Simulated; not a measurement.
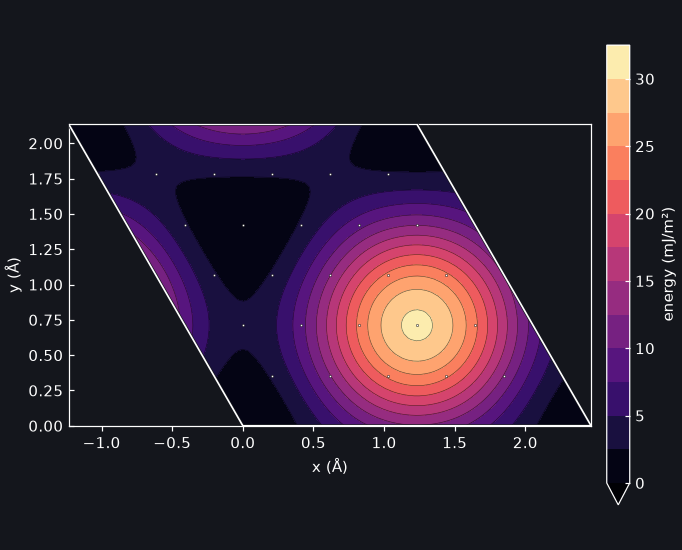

A bilayer of two C sheets, the upper one turned by 180 degrees about the normal (4 atoms in the cell). The upper layer of a bilayer is slid over the lower one; relaxed at each slide: nothing; the origin of the map has C3 above C1; the distance between the facing planes is held at 3.56 Å. Places are given modulo a cell vector. The map is drawn in real space over the plane of the slide. The scan uses a 6 × 6 grid; 7 points were computed and 29 follow by symmetry. Energies are in mJ/m², from the lowest grid point. At a held distance the lowest stacking need not be the one that binds best once the distance relaxes. Method: DFT PBE+D3(BJ), scalar-relativistic, plane waves, PAW. Settings: cutoff 420 eV, k-mesh 15×15×1, gaussian smearing 0.1 eV, no spin polarisation.

The picture shows filled contours, dots at the grid points, the outline of one cell of the plane. Between grid points the surface is interpolated.

The lowest grid point is at (0/6, 0/6) of the cell vectors; the map holds 2 wells of about this depth. It is the only kind of minimum in the scanned range. The highest grid point, (4/6, 2/6) of the cell vectors, lies 30.6 mJ/m² above the lowest. On the interpolated surface the easiest way out of the lowest well to a well of about the same depth near (2/6, 4/6) of the cell vectors passes a barrier of about 2.9 mJ/m². Facing atoms of the upper layer at the lowest point: C above C, C above a hollow; at the highest: C above C.

The scan is repeated with relaxation at each point (the heights of all atoms); all else is set up alike. 

Q: What does this change do to the map?

A: The lowest place stays at (0/6, 0/6) of the cell vectors. The span from the lowest to the highest grid point grows from 30.6 to 40.7 mJ/m². The easiest pass out of the lowest well goes from about 2.9 to about 5 mJ/m² on the interpolated surfaces. In the new map: facing atoms of the upper layer at the lowest point: C above C, C above a hollow; at the highest: C above C. The relaxed distance between the facing planes is 3.39 Å at the lowest and 3.57 Å at the highest point.

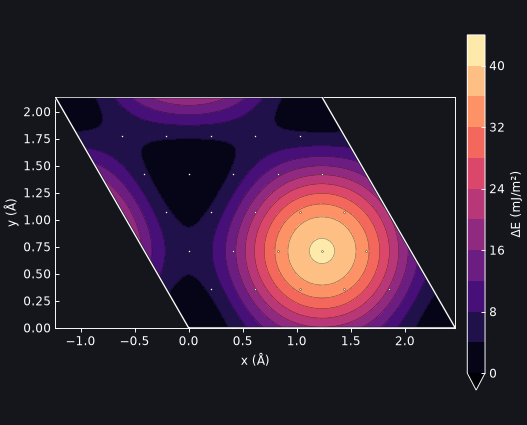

The map after the change, on a colour scale of its own. In the figure: filled contours, dots at the grid points, the outline of one cell of the plane. Between grid points the surface is interpolated.

PAW datasets: the set soft_1.

Cost: of two timed runs behind this (inputs of 4 atoms), the shorter needed 2 min of wall time and the longer 12 min, on one thread of Arm Neoverse N1. Launch command: `dft run input.yaml --threads 1 --pin off --max-ram 3072MiB --backend cpu --events-out ev --progress --plain --runs-dir out`. The hosts were shared, and the program was a development build.
